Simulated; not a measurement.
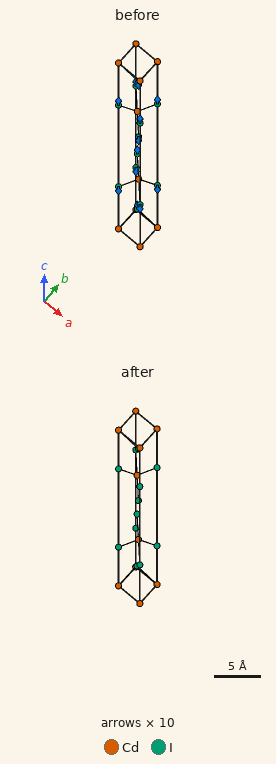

The structure of crystalline CdI2 (set up in P-3m1) before (top) and after (bottom) a relaxation, at one scale. The blue arrows give the displacements (the part carried along by the change of the cell is left out), 10 times their true length.

Style: ball-and-stick. Shown: the cell of the calculation, from a free direction.

Theory: DFT PBE+D3(BJ), scalar-relativistic, plane waves, PAW. (plane-wave cutoff 420 eV; k-point mesh 9 × 9 × 2; occupations gaussian; smearing width 0.02 eV; no spin polarisation; cell and atoms relaxed; force threshold 0.005 eV/Å; at most 80 steps)

What changed between the two?

Answer. The energy falls by 10.4 meV per atom in 4 accepted moves (5 points after the start). The largest force component goes from 0.051 to 0.001 eV/Å. Pressure: −0.70 GPa at the start and 0.00 GPa at the end. The SCF was repeated once at an unchanged geometry on a basis and grid sized afresh for the cell, which shifted the energy by 0.5 meV per atom at most. The largest moves relative to the cell, 0.12 Å, are those of I atoms. Cd stays in place. The volume changes by −8.2 %, with a = b 4.289 → 4.242 Å (−1.1 %), c 21.847 → 20.504 Å (−6.1 %). Near-neighbour distances that change, for instance: Cd–I 3.017 → 2.999 Å. The space group stays P-3m1 (No. 164).

Time and hardware: the PBE+D3(BJ) cell relaxation behind this (9 atoms in its input) took 7.3 min of wall time on one thread (processor not recorded). Command: `dft run input.yaml --threads 1 --pin off --max-ram 3072MiB --backend cpu --events-out ev --progress --plain --runs-dir out`. The program was a development build.
